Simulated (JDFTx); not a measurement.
**Ge: 7 runs along one coordinate**

System: Ge (Cmcm, 2 atoms in the cell).
Method: Kohn-Sham DFT of a periodic cell, PBEsol, PseudoDojo-SR-PBEsol-0.4.1-standard, no spin polarisation (JDFTx 1.7.0 (patched build)).

The 7 runs differ only in the geometry, by an even scaling of the cell at fixed fractional positions. The structure derives from a Materials Project entry.

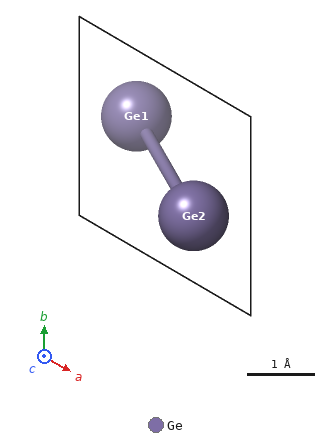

Figure 1. The structure of run 4 (ball-and-stick view of the cell of the calculation, along the c axis; atoms are numbered from 1 in the order of the input). An atom can appear more than once, as a periodic image.

**Input of run 4**
```
lattice \
    2.8120124872     2.8120124872     0.0000000000 \
   -4.9032527413     4.9032527413     0.0000000000 \
    0.0000000000     0.0000000000     8.9338612710
coords-type Lattice
ion Ge     0.3334466300     0.6665533700     0.2500000000 1
ion Ge     0.6665533700     0.3334466300     0.7500000000 1

ion-species pseudo/Ge.upf
elec-cutoff 39 312
elec-ex-corr gga-PBEsol
kpoint-folding 10 10 6
elec-smearing Fermi 0.0018374661
elec-n-bands 21
electronic-SCF nIterations 100 energyDiffThreshold 1e-09
electronic-minimize nIterations 30 energyDiffThreshold 1e-7
forces-output-coords Cartesian

dump-name run.$VAR
dump End Ecomponents EigStats BandEigs Kpoints Forces Stress
```

Command:
```bash
jdftx -c 1 -i Ge.in -o Ge.out
```

Lattice vectors (Å) and fractional positions of run 4:
```
   1.488053   -2.594690    0.000000
   1.488053    2.594690    0.000000
   0.000000    0.000000    4.727596
Ge  0.333447  0.666553  0.250000
Ge  0.666553  0.333447  0.750000
```

Run 2 differs from it as follows:
```diff
-    2.8120124872     2.8120124872     0.0000000000 \
-   -4.9032527413     4.9032527413     0.0000000000 \
-    0.0000000000     0.0000000000     8.9338612710
+    2.7740076597     2.7740076597     0.0000000000 \
+   -4.8369844456     4.8369844456     0.0000000000 \
+    0.0000000000     0.0000000000     8.8131186147
```

**Results, with one run withheld**

| run | volume per atom (Å³) | free energy per atom, from the lowest run given (meV) | pressure (GPa) |
| --- | --- | --- | --- |
| 1 | 17.158 | 21.90 | 6.10 |
| 2 | 17.523 | ? | ? |
| 3 | 17.888 | 3.14 | 2.19 |
| 4 | 18.253 | 0.00 | 0.52 |
| 5 | 18.618 | 0.47 | −0.98 |
| 6 | 18.984 | 4.19 | −2.34 |
| 7 | 19.349 | 10.84 | −3.55 |

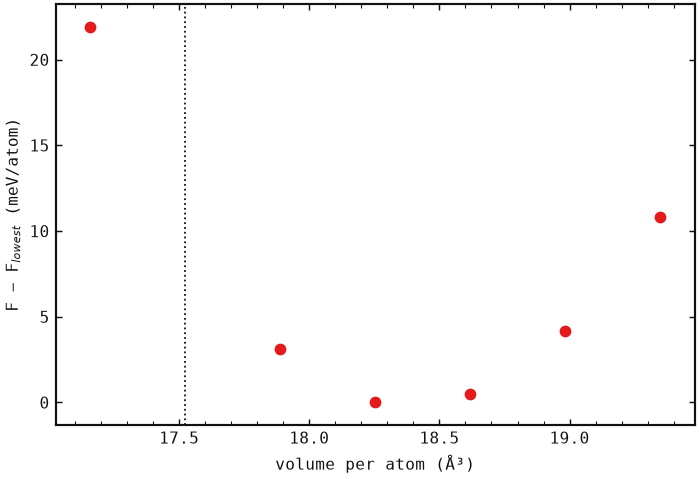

Figure 2. Free energy per atom of the runs given; the dotted line marks run 2.

Estimate the energy of run 2 from the others.

A cubic polynomial in V^(−2/3) (the Birch–Murnaghan form), fitted to the 6 runs given, misses them by under 0.01 meV per atom. With x = V^(−2/3) − 0.14373 Å⁻², it reads F = −0.214 + 163.82 x + 4.8075e+05 x² + 5.0245e+05 x³ (meV per atom). At run 2 it gives 10.29 meV per atom, and the run itself gives 10.30. The slope of the fit gives a pressure −dF/dV of 4.08 GPa there, and the run prints 4.04 GPa. The fit has its minimum at 18.384 Å³ per atom, where V d²F/dV² gives 76.7 GPa. Cell shape and fractional positions are held, so this is the stiffness under even scaling; the relaxed bulk modulus wasn't computed.

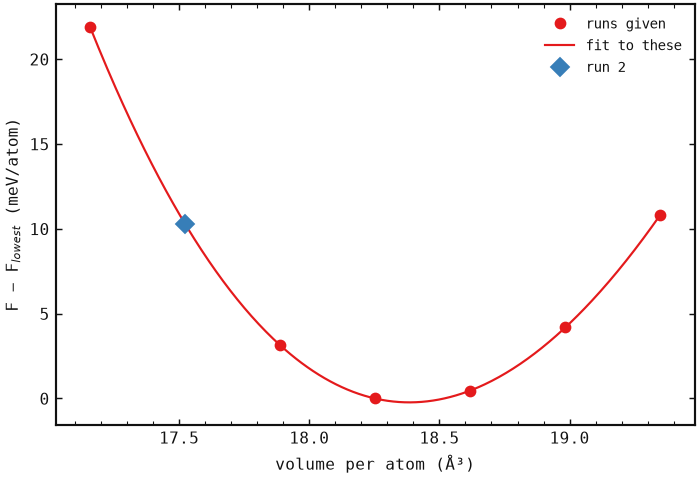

Figure 3. The fit and the withheld run.

**Some lines of the output (run 2)**
```
[...]
unit cell volume = 236.506
     Etot =     -159.8731991107132728
        F =     -159.8735265887073638
	HOMO-LUMO gap: +0.001306
	Optical gap  : +0.025129 at state 97 ( [ +0.300000 +0.500000 +0.166667 ] spin 0 )
```

Timing: 7 timed runs behind this (PBEsol equation of state; inputs of 2 atoms) took 1.9 to 3.3 min of wall time each (median 2.1 min), on one thread of Intel Xeon Platinum 8488C (Sapphire Rapids). The hosts were shared, so the times are rough.
